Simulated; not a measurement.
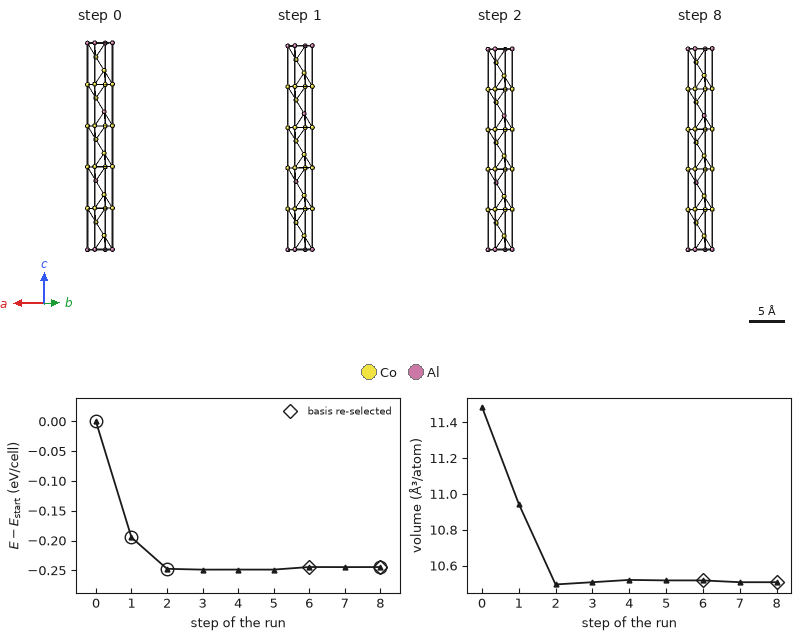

Frames of a relaxation of crystalline AlCo4 (set up in R-3m), marked on the history of the run. Style: ball-and-stick. Shown: the conventional cell (3 times the calculation's cell), from a free direction. Lengths and directions refer to the drawn axes.

The run lets cell and atoms move.

All numbers below come from Kohn-Sham DFT of a periodic cell, LDA, built-in PAW.

Input
```yaml
crystal:
  lattice:
    - [1.2893368271, 0.7443989642, 9.9743618604]
    - [-1.2893368271, 0.7443989642, 9.9743618604]
    - [0.0, -1.4887979284, 9.9743618604]
  atoms:
    - { symbol: Co, position: [0.401145, 0.401145, 0.401145], spin: 2.0 }
    - { symbol: Co, position: [0.799679, 0.799679, 0.799679], spin: 2.0 }
    - { symbol: Co, position: [0.200321, 0.200321, 0.200321], spin: 2.0 }
    - { symbol: Co, position: [0.598855, 0.598855, 0.598855], spin: 2.0 }
    - { symbol: Al, position: [0.0, 0.0, 0.0] }
hamiltonian:
  xc: lda
  pseudopotentials: { kind: paw }
magnetization:
  spin_polarized: true
kpoints:
  mp_grid: { grid: [12, 12, 12] }
scf:
  occupations: { method: fermi_dirac, width: 0.05 }
output:
  forces: true
  stress: true
  eigenvalues: true
relax:
  f_tol: 0.01
  max_steps: 40
  cell: { stress_tol: 0.05 }
```

Command:
```bash
dft run input.yaml --threads 2 --pin off --max-ram 5632MiB --backend cpu --events-out ev --progress --plain --runs-dir out
```

Describe the path.

The largest moves relative to the cell, 0.013 Å, are those of Co atoms. Al stays in place. Cell: a = b 2.579 → 2.501 Å (−3.0 %), c 29.923 → 29.088 Å (−2.8 %). Volume −8.5 %. Some distances before and after: Co–Co 2.505 → 2.415 Å, Al–Co 2.517 → 2.434 Å, Al–Al 2.579 → 2.501 Å, Co–Co 2.579 → 2.501 Å. The space group stays R-3m (No. 166). After 6 accepted moves (8 points after the start) the energy has fallen by 0.244 eV per cell of the calculation. Largest force component: 0.17 eV/Å at the start, 0.0016 eV/Å at the end. The pressure goes from −15.14 to 0.00 GPa. The SCF was repeated twice at an unchanged geometry on a basis and grid sized afresh for the cell, which shifted the energy by 4.3 meV per cell of the calculation at most. Cost: 4.5 min on 2 threads of AMD EPYC 7R13 Processor (Zen 3), with other jobs on the host, peak memory 1 GiB. Energy changes below include the shifts from bases selected anew. From step 0 to 1: volume −4.7 %, energy −0.195 eV per cell of the calculation. From step 1 to 2: volume −4.1 %, energy −52.6 meV per cell of the calculation. From step 2 to 8: volume +0.1 %, energy +2.9 meV per cell of the calculation.

Limits of the set-up: only the magnetic order of this start and cell was tried (total moment 4.6 μB per cell).
